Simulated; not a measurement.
**Mending a single-point calculation on Al3Pt2**

System: Al3Pt2 (5 atoms in the cell).
Method of run A: DFT LDA, scalar-relativistic, plane waves, PAW.

The structure derives from a Materials Project entry. Text and figures count atoms from 1; the logs count them from 0 in places.

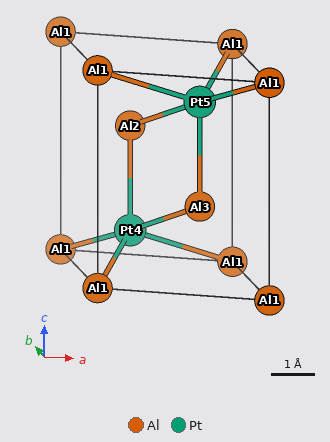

**Figure 1.** The input geometry (ball-and-stick view of the cell of the calculation, seen slightly off an axis; atoms are numbered from 1 in the order of the input).

### Input, run A
```yaml
crystal:
  lattice:
    - [4.2071400339, 0.0, 0.0]
    - [-2.103570017, 3.6434901467, 0.0]
    - [0.0, 0.0, 5.18896172]
  atoms:
    - { symbol: Al, position: [0.0, 0.0, 0.0] }
    - { symbol: Al, position: [0.3333333333, 0.6666666667, 0.64683023] }
    - { symbol: Al, position: [0.6666666667, 0.3333333333, 0.35316977] }
    - { symbol: Pt, position: [0.3333333333, 0.6666666667, 0.1661255] }
    - { symbol: Pt, position: [0.6666666667, 0.3333333333, 0.8338745] }
basis: {}
kpoints:
  mp_grid: { grid: [3, 4, 3] }
hamiltonian:
  xc: lda
scf:
  occupations: { method: gaussian, width: 0.1 }
  n_extra_bands: 0
  max_iter: 95
output:
  forces: true
  stress: true
  eigenvalues: true
```

Command:
```bash
dft run input.yaml --threads 1 --pin off --max-ram 1331MiB --backend cpu --events-out ev --progress --plain --runs-dir out
```

Hardware: 1 CPU thread, shared host.

### Output (run A)
```
Error: inconsistent input (scf.n_extra_bands, scf.occupations.method): n_bands = 23 leaves no empty band above the 23 bands per channel that the deck's 45 electrons occupy, and the occupations search for the Fermi level (a smearing at a finite width, or tetrahedra): a level found among occupied bands alone can fill a metal as an insulator; raise scf.n_extra_bands until at least 24 bands are solved (omitted, it auto-derives to 28) (see scf.n_extra_bands in the input reference)
```

What should be changed in this input?

Answer. The program refused the input: “inconsistent input (scf.n_extra_bands, scf.occupations.method): n_bands = 23 leaves no empty band above the 23 bands per channel that the deck's 45 electrons occupy, and the occupations search for the Fermi level (a smearing at a finite width, or tetrahedra): a level found among occupied bands alone can fill a metal as an insulator …” The k-point mesh is coarse (a preliminary or cheap run), so energies and forces are approximate.

A run of the same system that converges differs from this input as follows (lines with − go, lines with + come):
```diff
-  n_extra_bands: 0
```

### Output, shortened to warnings, some set-up lines, iterations and results (run B)
```
Warning: crystal.symmetry: narrowed to the stabiliser of the k-point mesh — unitary ops 12 → 2; excluded 10 operations that carry a point of the 3×4×3 mesh (shift [0, 0, 0]) off the mesh (the run samples exactly the mesh kpoints.mp_grid names, as under crystal.symmetry.detect: false, and its converged state has the mesh's symmetry, not the crystal's; ε∞, the Born charges and the force constants …
Basis set: ecut = 420 eV, 1535 PW (Γ)
Symmetry: 2 space group operations
k-points: 19 of 36
Initial density: superposition of atomic densities (neutral atoms: chi_scale 0, normalization atom), corrected by the library's trained network
[...]
SCF iter   1: F=—  HF=-26033.759881 eV  |F-HF|=—  |Δ(HF+E_count)|=         —  Δρ=6.04e-3  dr2=3.94e-2  ethr=1.77e-3  ⟨swp⟩=6.5  Hψ=2432  notcnv=0
SCF iter   2: F=—  HF=-26033.753477 eV  |F-HF|=—  |Δ(HF+E_count)|=   6.40e-3  Δρ=2.71e-3  dr2=4.52e-3  ethr=8.76e-5  ⟨swp⟩=1.7  Hψ=856  notcnv=0  defer=1
SCF iter   3: F=—  HF=-26033.752635 eV  |F-HF|=—  |Δ(HF+E_count)|=   8.42e-4  Δρ=1.16e-3  dr2=1.06e-3  ethr=1.00e-5  ⟨swp⟩=1.5  Hψ=616  notcnv=0
SCF iter   4: F=—  HF=-26033.752382 eV  |F-HF|=—  |Δ(HF+E_count)|=   2.53e-4  Δρ=1.65e-4  dr2=2.07e-5  ethr=2.36e-6  ⟨swp⟩=2.2  Hψ=753  notcnv=0
SCF iter   5: F=—  HF=-26033.752377 eV  |F-HF|=—  |Δ(HF+E_count)|=   5.65e-6  Δρ=2.39e-5  dr2=7.42e-7  ethr=4.59e-8  ⟨swp⟩=2.1  Hψ=787  notcnv=0
SCF iter   6: F=-26033.752376 eV  HF=-26033.752376 eV  |F-HF|=3.09e-8  |Δ(HF+E_count)|=   2.20e-7  Δρ=8.31e-6  dr2=8.31e-8  ethr=2.22e-10  ⟨swp⟩=6.7  Hψ=2243  notcnv=0
SCF 1 converged in 6 iterations: F = -26033.752376 eV  dr2 = 8.31e-8
SCF converged after 6 iterations
Free energy (F): -26033.752376 eV
Harris-Foulkes:  -26033.752376 eV  (|F-HF|=3.09e-8)
Internal energy: -26033.747488 eV  (E = F + TS)
E sigma→0 (E₀):  -26033.749932 eV
Entropy (-TS):   -0.004888 eV (-0.978 meV/atom)
Fermi energy:    13.493605 eV
--- Per-component energies (eV) ---
  E_band       = -560.133402
  E_kinetic    = 1354.411050
  E_local      = -5263.523695  (includes V_loc(G=0)·N_el)
  E_nonlocal   = 441.118058
  E_hartree    = 2105.563698
  E_xc         = -644.003720
  E_vxc        = -700.242875  (∫ρ·V_xc dr)
  E_paw        = -19685.132488  (= ΣΔE_a)
  E_vpaw       = -603.007635  (= ΣTr[D̂ρ^β])
  E_aug_tail   = 0.000332  (compensation charges beyond the density's cutoff)
  E_ewald      = -4343.275611
  E_core_change = 1.094889  (= ΣΔE_core)
  E_smearing   = -0.004888  (= −TS)
  E_closure    = 0.000000  (closes the sum)
  Σ components = -26033.752376   (vs F -26033.752376, Δ=0.00e0)
--- Forces (eV/Å), atoms counted from 1 ---
  atom   1  Al     0.00000000     0.00000000     0.00000000
  atom   2  Al     0.01453045     0.00522573     0.06052003
  atom   3  Al    -0.01453045    -0.00522573    -0.06052003
  atom   4  Pt     0.00393046     0.03621166    -0.14056860
  atom   5  Pt    -0.00393046    -0.03621166     0.14056860
  max |Σ_I F_I| component: 0.00e0 eV/Å
--- Stress (GPa, compression-positive) ---
       -3.489382      -0.519673       0.286911
       -0.519673      -3.505004       0.357379
        0.286911       0.357380      -5.440330
  P = ⅓ Tr σ = -4.1449 GPa (-41.449 kbar)
```

### The two runs side by side

```tsv
quantity	run A	run B
outcome	refused	converged
free energy per atom (eV)	–	−5206.7505
gap on the mesh (eV)	–	0.00
pressure (GPa)	–	−4.14
volume per atom (Å³)	–	15.91
largest force (eV/Å)	–	0.145
SCF iterations	–	6
irreducible k-points	–	19
plane waves at Γ	–	1535
```

Notes on run B: The k-point mesh is coarse (a preliminary or cheap run), so energies and forces are approximate. The program warns: the k-point mesh lowers the symmetry that the run can use. Spin–orbit coupling is left out, which matters for Pt.
